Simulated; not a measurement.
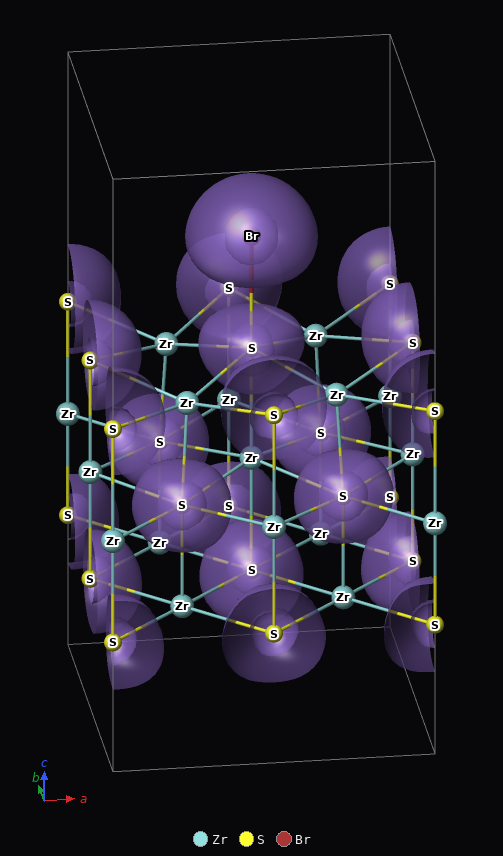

Zr₁₂S₁₂Br (slab). Isosurface of the ELF at 0.7 (purple), seen at an oblique angle. Only the valence region is drawn (cores and ρ < 0.01 e/Å³ removed). Sticks mark near contacts.

Relaxed with some atoms held in place (force components of up to 1.9 eV/Å remain on those); computed without spin polarisation.

Theory: DFT PBE, scalar-relativistic, plane waves, PAW.

In a PAW calculation such maps are meaningful between the atoms, not at the nuclei.

### Identify the bonds, lone pairs and shells in this picture.

At this value the surface marks out one region wrapped around Br (its valence shell) and twelve regions wrapped around S (the valence shell of each), counted in one cell of 25 atoms. Counts are for one cell; the picture repeats the cell along the surface. Profiles from the grid: Zr–S (2.47 Å): the ELF peaks at about 0.80 in the valence shell of S, 0.8 Å from its nucleus, and is about 0.25 at the midpoint (no shared electron pair shows on this line). S–Br (2.77 Å): the ELF is about 0.30 at the midpoint.

Cost: the PBE relaxation behind this (25 atoms in its input) took 5.4 min (wall time) on 4 threads of Arm Neoverse V2, with a peak memory of 3.3 GiB. Command: `dft run input.yaml --threads 4 --pin off --max-ram 10240MiB --backend cpu --events-out ev --progress --plain --runs-dir out`. The host was shared, and the program was a development build.
